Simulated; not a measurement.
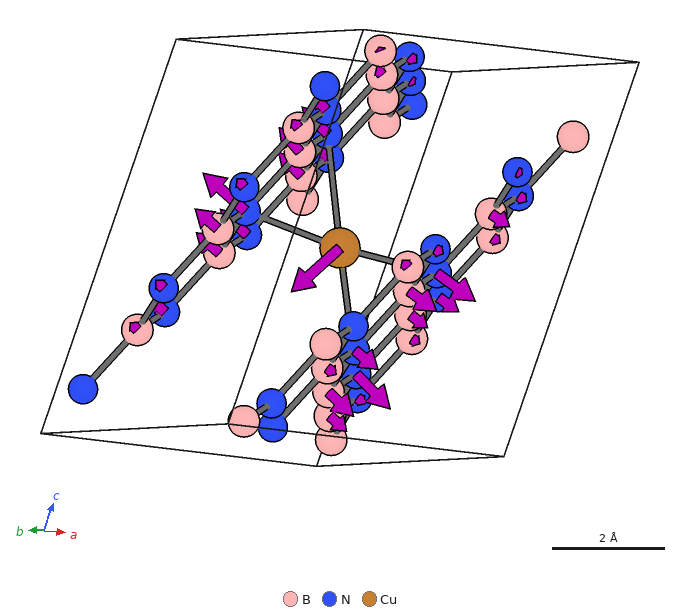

A relaxation of a defect cell of composition CuB₂₄N₂₄. The starting structure is drawn; purple arrows show the displacements, magnified 3 times.

Style: ball-and-stick. Shown: the cell of the calculation (origin shifted), from a free direction.

Case: Cu interstitial, charge +0, atoms relaxed at the host's cell.

The calculation used DFT PBE+D3(BJ), scalar-relativistic, plane waves, PAW. (plane-wave cutoff 420 eV; k-point mesh 2 × 2 × 2; occupations gaussian; smearing width 0.01 eV; mesh shifted by (0.5, 0.5, 0.5); collinear spin; atoms relaxed in a fixed cell; force threshold 0.025 eV/Å; at most 45 steps)

Q: What happened in the run?

A: The Cu atom moves most: 0.40 Å along [−1 2 −2]. By element the largest moves are Cu 0.40 Å, N 0.35 Å, B 0.22 Å. The lattice vectors keep their values. Some distances before and after: Cu–N 1.854 → 2.366 Å, Cu–N 2.388 → 2.756 Å, B–Cu 1.862 → 2.206 Å, Cu–N 1.829 → 2.036 Å. Among the angles between lasting bonds that change: N–Cu–N 119.6° → 145.3°, B–N–Cu 128.6° → 114.0°, B–N–Cu 89.9° → 75.7°. After 9 accepted moves (11 points after the start) the energy has fallen by 1.475 eV per cell of the calculation. Largest force component: 2.3 eV/Å at the start, 0.01 eV/Å at the end. The line search rejected the trial steps at points 3, 7 of the run, counted from 0.

Limits of the set-up: the periodic images lie only 7.9 Å apart, so the values are limited by the cell's size.

A run of the PBE+D3(BJ) relaxation behind this (49 atoms in its input) took 8.1 min on 4 threads of Arm Neoverse V1, with a peak memory of 1.8 GiB. Command: `dft run input.yaml --threads 4 --pin off --max-ram 6144MiB --backend cpu --events-out ev --progress --plain --runs-dir out`. The machine was shared, so the time is rough. The program was a development build.
